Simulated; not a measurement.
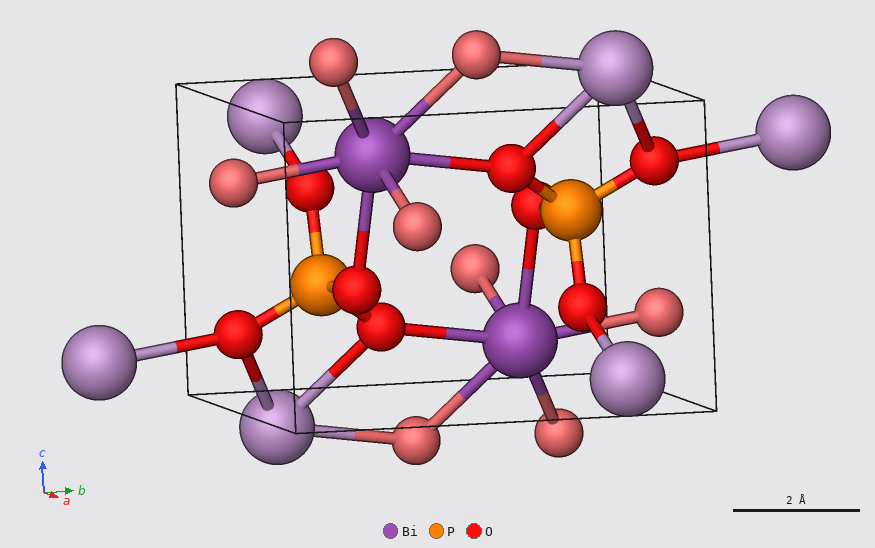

A ball-and-stick rendering, viewed slightly off an axis. The edges of the conventional unit cell are marked. Outside the box, the atoms bonded to those within are drawn, in fainter colours. Cell: a = 4.78 Å, b = 7.18 Å, c = 4.96 Å, α = 90.00°, β = 96.30°, γ = 90.00°.

Note that this is an entry, possibly a prediction, of the Crystallography Open Database, scaled to 104.9 % of the listed volume, and that it hasn't been relaxed. The program was used for an electronic-structure calculation on it.

State composition, symmetry and coordination.

Answer. Its composition is BiPO$_{4}$. Space group P2_1/m (No. 11), lattice primitive monoclinic. With Z = 2, the cell contains 2 Bi, 2 P, 8 O. Around each Bi lie six O at about 2.2 to 2.6 Å. P is linked to four O in a tetrahedral arrangement at about 1.6 Å. O takes three kinds of site: 2e with one Bi and one P in a bent arrangement (about 2.2 Å to Bi, 1.6 Å to P); 2e with one Bi and one P in a bent arrangement (about 2.4 Å to Bi, 1.6 Å to P); 4f with two Bi and one P (about 2.4 to 2.6 Å to Bi, 1.6 Å to P). The bonds build a three-dimensional framework.

All computed values are from the program, DFT, PAW plane waves, LDA. Settings: E_cut = 420 eV, k-points about 0.25 Å⁻¹ apart, Gaussian smearing of 0.12 eV, no spin polarisation.

What is the electronic character?

Answer. An insulator at this level, with a gap of 3.89 eV on the k-mesh.

List the Bader charges.

Answer. Bi +2.03 e; P +3.66 e; O -1.44 to -1.40 e.

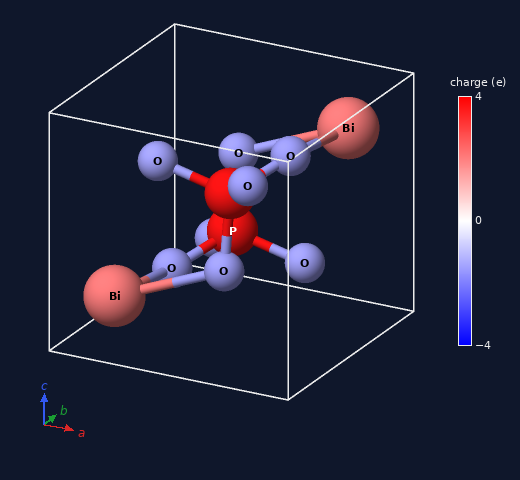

The atoms coloured by those charges. The run's cell of 12 atoms is drawn, so axes and origin can differ from the first picture.

Has the structure come to rest?

Answer. No. The largest force is 1.45 eV/Å, on O. The pressure is -9.3 GPa, so the cell would contract.

The run behind this (12 atoms in its input) took 3.1 min of wall time on one thread (processor not recorded). The program was a development build.
